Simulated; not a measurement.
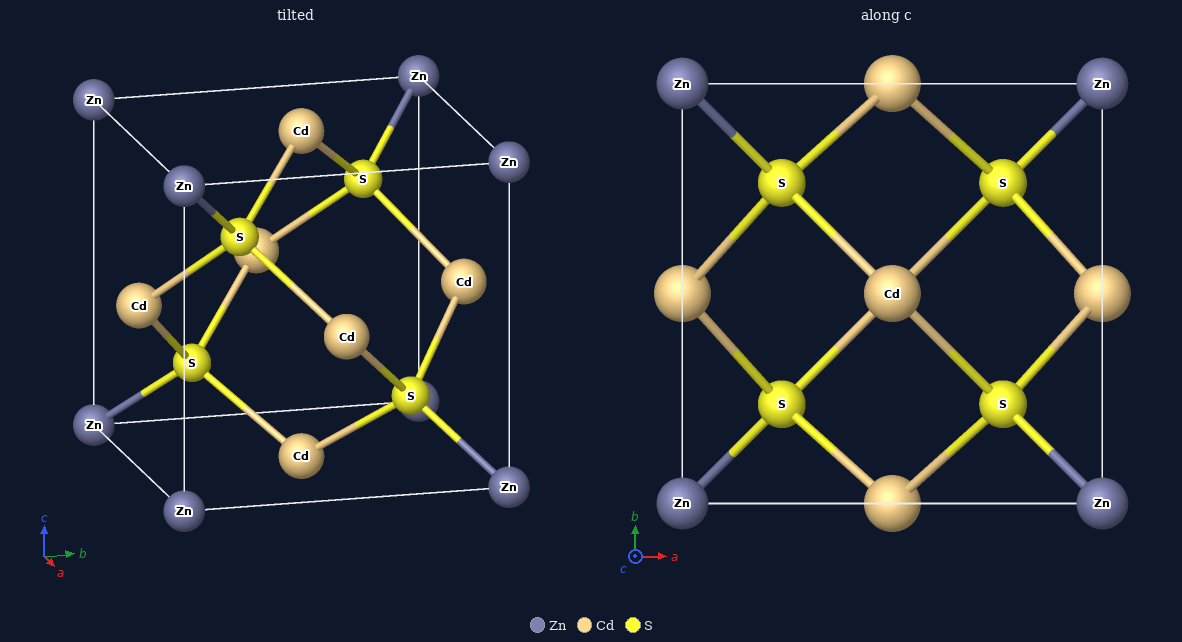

Crystal structure, ball-and-stick style, seen slightly off an axis and along the c axis. One conventional unit cell is framed, with atoms on its boundary repeated.

ZnCd3S4, space group P-43m (No. 215), a = 5.753 Å, b = 5.753 Å, c = 5.753 Å, α = 90.00°, β = 90.00°, γ = 90.00°. Starting structure: a structure listed in the Materials Project. Earlier steps of the study, as a rule a relaxation of our own, may have changed the cell and positions, so they can lie some per cent off the listed ones. It went into a calculation with the program.

This one geometry was computed with an electronic-structure code (DFT, plane waves, PAW) at five levels of theory: PBE0, HSE06, PBE, r2SCAN and PBE with spin-orbit coupling. It was relaxed beforehand with r2SCAN.

Question: Which level gives the highest pressure at this volume, and what does that say about its equilibrium volume?

Answer: Highest: PBE (1.6 GPa) and PBE with spin-orbit coupling (1.5 GPa), which points to the largest equilibrium volume. Lowest, with the smallest volume: PBE0 (0.3 GPa), HSE06 (0.5 GPa) and r2SCAN (0.0 GPa). Levels within 0.5 GPa of each other can't be told apart.

Question: How does the band gap change with the level of theory?

Answer: PBE with spin-orbit coupling: a gap of 1.26 eV, direct; PBE: a gap of 1.28 eV, direct; r2SCAN: a gap of 1.74 eV, direct; HSE06: a gap of 2.33 eV, direct; PBE0: a gap of 2.97 eV, direct.

Question: Collect the results in a table.

Answer:
| level | cutoff (eV) | k-mesh of the run's cell | gap (eV) | pressure (GPa) |
| --- | --- | --- | --- | --- |
| PBE0 | 420 | 4×4×4 | 2.97 | 0.3 |
| HSE06 | 420 | 4×4×4 | 2.33 | 0.5 |
| PBE | 420 | 4×4×4 | 1.28 | 1.6 |
| r2SCAN | 500 | 4×4×4 | 1.74 | 0.0 |
| PBE with spin-orbit coupling | 420 | 4×4×4 | 1.26 | 1.5 |

Gaps are taken on the k-mesh or band path of each run.

Time and hardware: 5 timed runs behind this (inputs of 8 atoms) took 6.6 s to 1.8 min of wall time each (median 25 s), on 4 threads of Arm Neoverse V2. For example: r2SCAN single point, 6.6 s; PBE band structure, 10 s; PBE0 single point, 1.7 min; HSE06 single point, 1.8 min. Launch command: `dft run input.yaml --threads 4 --pin off --max-ram 5529MiB --backend cpu --events-out ev --progress --plain --runs-dir out`. The times give a sense of scale, and aren't a controlled comparison. The hosts were shared, and the program was a development build.
